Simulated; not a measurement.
Input

```
crystal:
  lattice:
    - [1.965109438, 1.134556463, 6.4172648725]
    - [-1.965109438, 1.134556463, 6.4172648725]
    - [0.0, -2.2691129261, 6.4172648725]
  atoms:
    - { symbol: Ga, position: [0.9975557, 0.9975557, 0.9975557] }
    - { symbol: Ga, position: [0.50249104, 0.50249104, 0.50249104] }
    - { symbol: P, position: [0.636469524, 0.613570036, 0.62501978] }
    - { symbol: As, position: [0.12493347, 0.12493347, 0.12493347] }
basis:
  ecutwfc: 420
kpoints:
  mp_grid: { grid: [9, 9, 9] }
hamiltonian:
  xc: pbesol
scf:
  occupations: { method: gaussian, width: 0.02 }
output:
  forces: true
  stress: true
  eigenvalues: true
  write_density: true
  write_potential: true
  elf: true
  volumetric_format: npy
```

Launched as:

```sh
dft run input.yaml --threads 1 --pin off --max-ram 1331MiB --backend cpu --events-out ev --progress --plain --runs-dir out
```

Below, planes, directions and counts refer to the conventional cell (a = 3.93 Å, b = 3.93 Å, c = 6.81 Å, α = 73.22°, β = 73.22°, γ = 60.00°).

Space group P1; a structure from a database of computed crystals, not necessarily the ambient phase; changed on purpose from its base cell (one atom moved); not relaxed (largest force 0.4 eV/Å).

Method: DFT PBEsol, scalar-relativistic, plane waves, PAW.

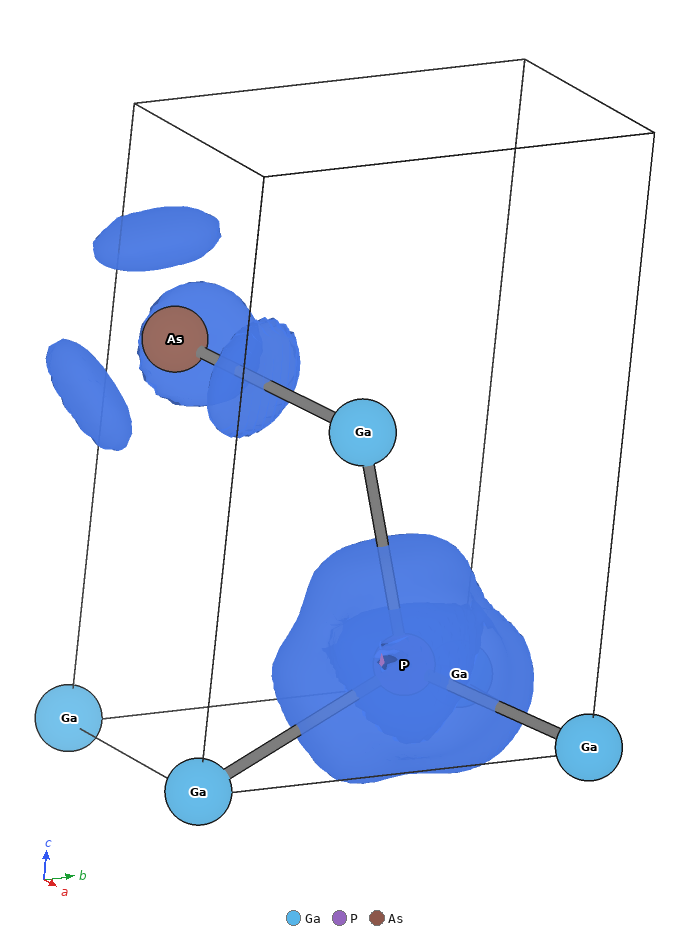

Ga$_{2}$AsP. Isosurface of the ELF at 0.7 (blue), seen slightly off an axis. Only the valence region is drawn (cores and ρ < 0.01 e/Å³ removed). Sticks mark near contacts.

Core electrons are frozen (PAW), and the valence fields are smoothed inside the atomic spheres.

### Describe the localisation domains.

At this value the surface marks out four regions between bonded As–Ga atoms (shared pairs) and one region on P in which the atom's valence shell and bonds are merged, counted in one cell of 4 atoms. Any copies at cell faces, edges or corners count once. Along the contacts the grid gives the following. Ga–P (2.35 Å): the ELF peaks at about 0.90 in the valence shell of P, 0.8 Å from its nucleus, and is about 0.75 at the midpoint. Ga–As (2.42 Å): the ELF peaks at about 0.80 between the atoms; a shared electron pair.

Time and hardware: the PBEsol single point behind this (4 atoms in its input) took 3.7 min (wall time) on one thread (processor not recorded). The program was a development build.
